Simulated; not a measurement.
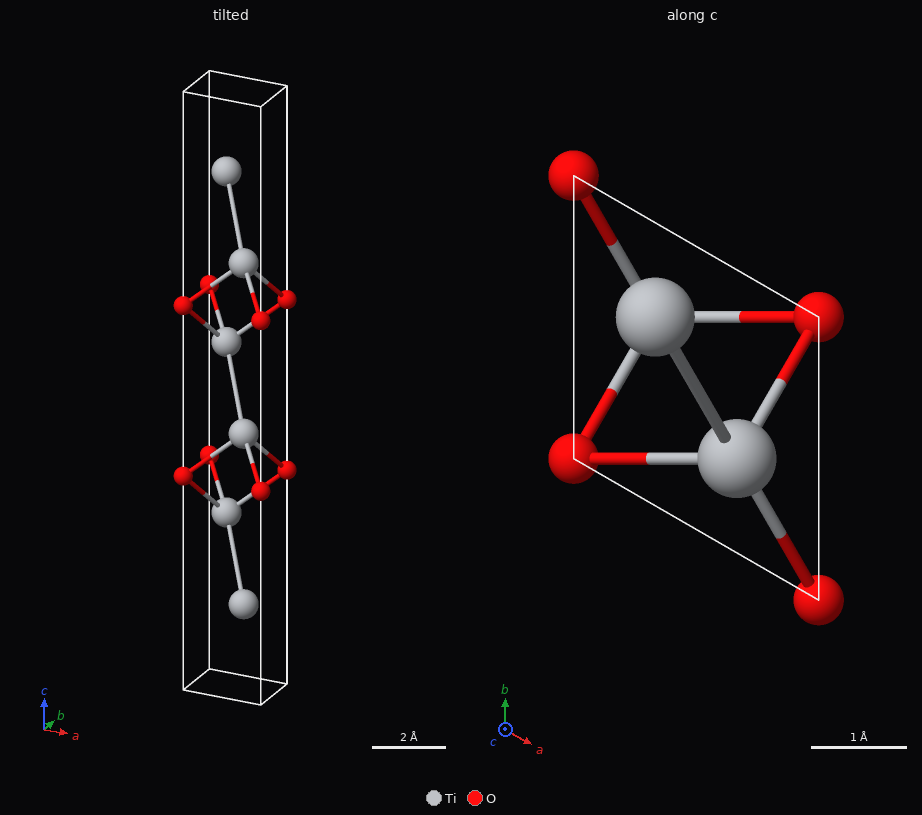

Structure drawing (ball-and-stick), viewed slightly off an axis and along the c axis. The conventional unit cell is drawn as a box. Cell: a = 2.979 Å, b = 2.979 Å, c = 16.858 Å, α = 90.00°, β = 90.00°, γ = 120.00°.

In words:

Formula: Ti3O. Space group P-3m1 (No. 164), lattice primitive hexagonal. The cell comprises 2 formula units: 6 Ti, 2 O. Numbers of contacts at bonding distance: Ti 3 to 6 (mean 5.0) and O 6. Some metal-metal contacts may not be counted.

The structure was taken from a structure based on an entry of the Crystallography Open Database, from which, or from its relaxed cell, a slab was cut. Earlier steps of the study may have refined or changed the cell and positions. It was run through an electronic-structure code as a DFT input.

Time and hardware: the PBE single point behind this (8 atoms in its input) needed 14 s (wall time) on one thread of Arm Neoverse V2, with a peak memory of 0.37 GiB. The host was shared with other jobs. The program was a development build.
